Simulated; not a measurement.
One cell, run at 7 values of the plane-wave cutoff (density cutoff scaled with it).
System: InAgS2 (R-3m, 4 atoms in the cell).
Method: DFT PBE, scalar-relativistic, plane waves, PAW; 9×9×9 k-mesh, Gaussian smearing of 0.02 eV.
ΔE is the free energy less its value at the largest setting, 600 eV.
Dashed lines or grey bands mark the tolerance: 1 meV/atom.
The atoms sit off their equilibrium sites.
Values: 200 eV, 250 eV, 300 eV, 350 eV, 420 eV, 500 eV and 600 eV.

How do the results converge (to 1 meV/atom and 0.02 eV)?

The free energy is within 1 meV/atom of the largest setting's value from 500 eV on. It is off by 4700 meV/atom at 200 eV, 52 meV/atom at 300 eV and 1.4 meV/atom at 420 eV (always above it). The gap on the mesh is within 0.02 eV of the largest setting's value from 300 eV on. It is 0.75 eV at 200 eV, 0.69 eV at 250 eV and 0.65 eV at 600 eV. The smaller bases give higher energies, which fall towards the limit as the basis grows.

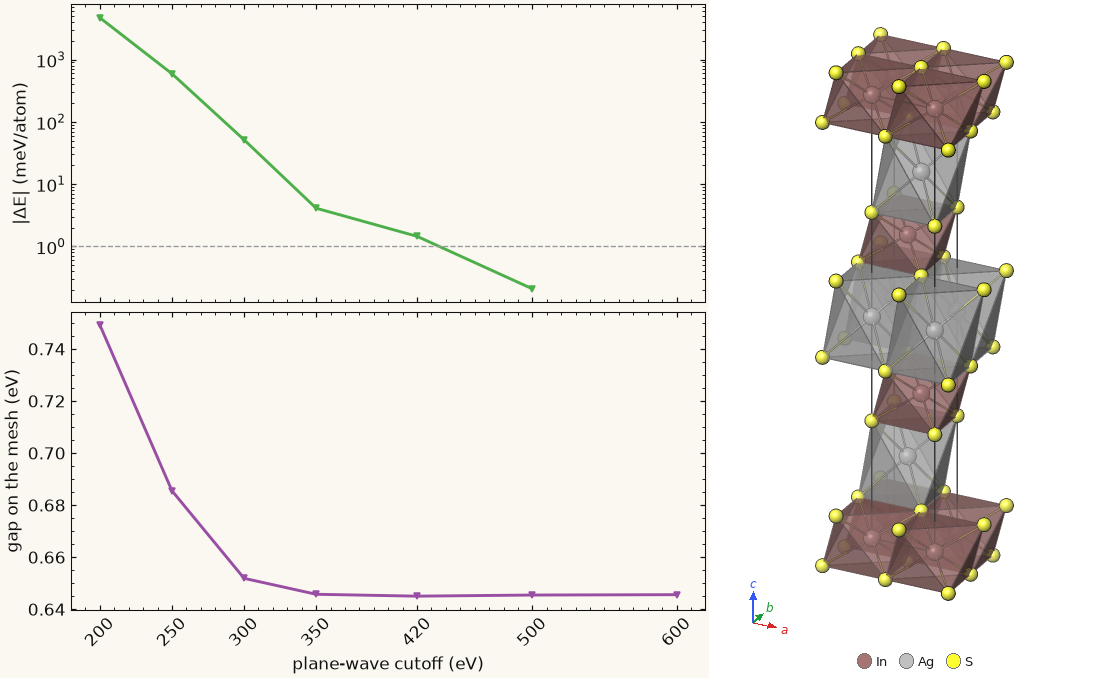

Beside the plot: the structure in its conventional cell.

Time and hardware: 7 timed runs behind this (PBE single point; inputs of 4 atoms) took 1.9 to 6.9 s of wall time each (median 2.7 s), on 2 threads (processor not recorded). The program was a development build.
